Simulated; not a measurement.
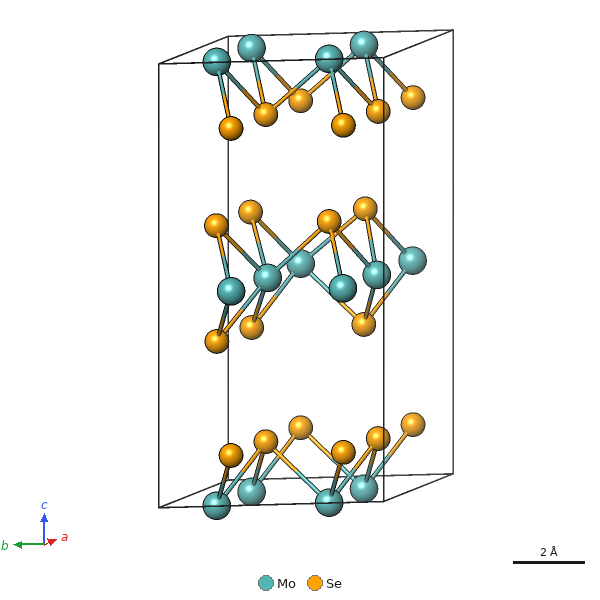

Drawn in the ball-and-stick manner and seen from a general direction. The supercell is drawn as a box. The host is MoSe2, in a cell of 24 sites, and the cell carries a charge of +1.

### Where does the cell differ from the host, and how?

A selenium vacancy. Around the empty site lie three Mo at about 2.5 Å.

Level of theory and settings: DFT PBE+D3(BJ), scalar-relativistic, plane waves, PAW, a cutoff energy of 420 eV, 3×3×2 k-mesh, Gaussian smearing of 0.01 eV, collinear spins.

### Is there a net moment in the defective cell?

Yes, a net moment of 0.2 μB per cell in this solution, though bands are partly filled on the k-mesh, so it needn't be a moment of the defect.

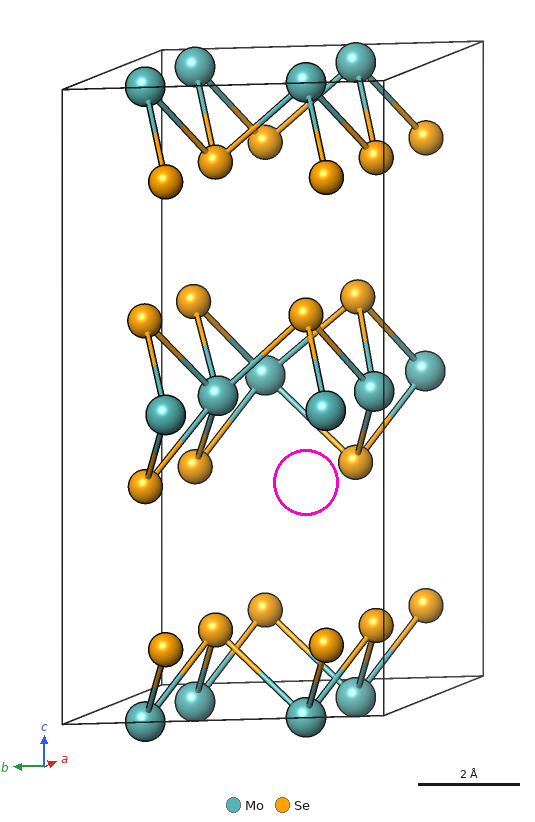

The same cell with a ring at the defect's site.

The atoms were relaxed in the host's cell with DFT PBE+D3(BJ), scalar-relativistic, plane waves, PAW.

Run time: the PBE+D3(BJ) relaxation behind this (23 atoms in its input) took 3.9 min on 4 threads of AMD EPYC 7B13 (Zen 3), with a peak memory of 3 GiB. The machine was shared, so the time is rough. The program was a development build.
